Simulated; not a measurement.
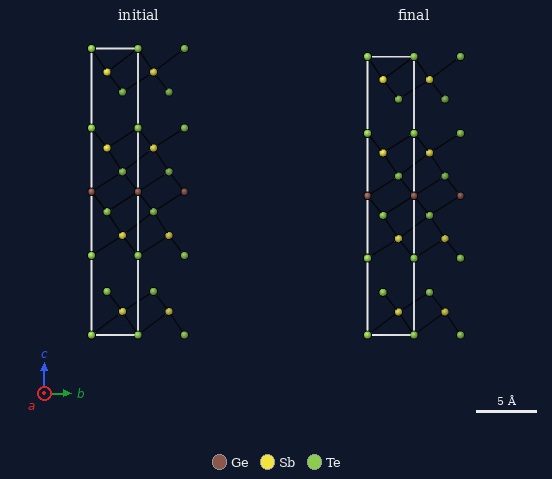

The structure of crystalline GeSb4Te7 (set up in P-3m1) before (left) and after (right) a relaxation, at one scale.

The picture is a ball-and-stick view of the cell of the calculation, repeated 1 × 2 × 1 with one cell outlined, seen along the a axis.

Case: biaxial strain in the a-b plane of +4.0 %; c and atoms relaxed.

Theory: DFT PBE, scalar-relativistic, plane waves, PAW.

Input file:
```yaml
crystal:
  lattice:
    - [4.4932167705, 0.0, 0.0]
    - [-2.2466083852, 3.8912398679, 0.0]
    - [0.0, 0.0, 23.9800803297]
  atoms:
    - { symbol: Ge, position: [0.0, 0.0, 0.5] }
    - { symbol: Sb, position: [0.6666666667, 0.3333333333, 0.9179234789] }
    - { symbol: Sb, position: [0.3333333333, 0.6666666667, 0.347160379] }
    - { symbol: Sb, position: [0.3333333333, 0.6666666667, 0.0820765211] }
    - { symbol: Sb, position: [0.6666666667, 0.3333333333, 0.652839621] }
    - { symbol: Te, position: [0.3333333333, 0.6666666667, 0.8479304312] }
    - { symbol: Te, position: [0.6666666667, 0.3333333333, 0.1520695688] }
    - { symbol: Te, position: [0.0, 0.0, 0.7225414792] }
    - { symbol: Te, position: [0.6666666667, 0.3333333333, 0.4302735793] }
    - { symbol: Te, position: [0.3333333333, 0.6666666667, 0.5697264207] }
    - { symbol: Te, position: [0.0, 0.0, 0.0] }
    - { symbol: Te, position: [0.0, 0.0, 0.2774585208] }
basis:
  ecutwfc: 420
kpoints:
  mp_grid: { grid: [12, 12, 2] }
hamiltonian:
  xc: pbe
scf:
  occupations: { method: gaussian, width: 0.02 }
output:
  forces: true
  stress: true
  eigenvalues: true
relax:
  adjacent_minimum: "off"
  f_tol: 0.008
  max_steps: 40
  cell: { stress_tol: 0.015, fix: [a, b, gamma] }
```

Command:
```bash
dft run input.yaml --threads 2 --pin off --max-ram 5120MiB --backend cpu --events-out ev --progress --plain --runs-dir out
```

Question: Describe what moved and what it gained.

Answer: The largest moves relative to the cell, 0.040 Å, are those of Te8 and Te12. Te12 goes along −c. By element the largest moves are Te 0.040 Å, Sb 0.034 Å. Ge stays in place. The volume changes by −2.8 %, with a = b unchanged at 4.493 Å, c 23.980 → 23.306 Å (−2.8 %). Near-neighbour distances that change, for instance: Sb2–Te11 3.256 → 3.233 Å, Sb3–Te9 3.271 → 3.249 Å, Sb3–Te12 3.086 → 3.064 Å, Sb2–Te6 3.090 → 3.068 Å. The space group stays P-3m1 (No. 164). Over 5 accepted moves (7 points after the start) the energy falls by 3.5 meV per atom. The largest force component goes from 0.2 to 0.00017 eV/Å. The pressure goes from −2.47 to −1.60 GPa. The line search rejected the trial step at point 4 of the run, counted from 0. The SCF was repeated once at an unchanged geometry on a basis and grid sized afresh for the cell, which shifted the energy by 0.1 meV per atom at most.

Limits of the set-up: without a dispersion correction the spacing of layers or molecules that only dispersion holds together is unreliable.

Timing: the PBE cell relaxation behind this (12 atoms in its input) took 4.2 min (wall time) on 2 threads of Intel Xeon 6975P-C (Granite Rapids), with a peak memory of 1.7 GiB. The host was shared with other jobs. The program was a development build.
